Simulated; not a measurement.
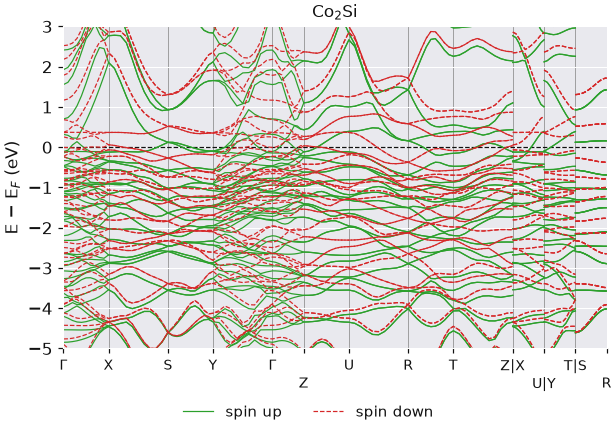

Band structure of Co$_{2}$Si, space group Pnma, 12 atoms in the cell. Method: DFT PBE, scalar-relativistic, plane waves, PAW, spin-polarised, 8×10×6 k mesh, 420 eV cutoff. Energies are counted from the Fermi level.

A metal: bands cross the Fermi level along this path. Bands cross the Fermi level on Γ–X, X–S, S–Y, Y–Γ, Γ–Z, Z–U, U–R, R–T, T–Z, X–U and Y–T, and not on S–R. At R the nearest levels lie 0.38 eV below and 0.16 eV above the Fermi level.

The run behind this (3 SCF iterations) took 5 min (wall time) on 4 threads of Intel Xeon at 2.5 GHz (Skylake/Cascade Lake). Shared host; development build.
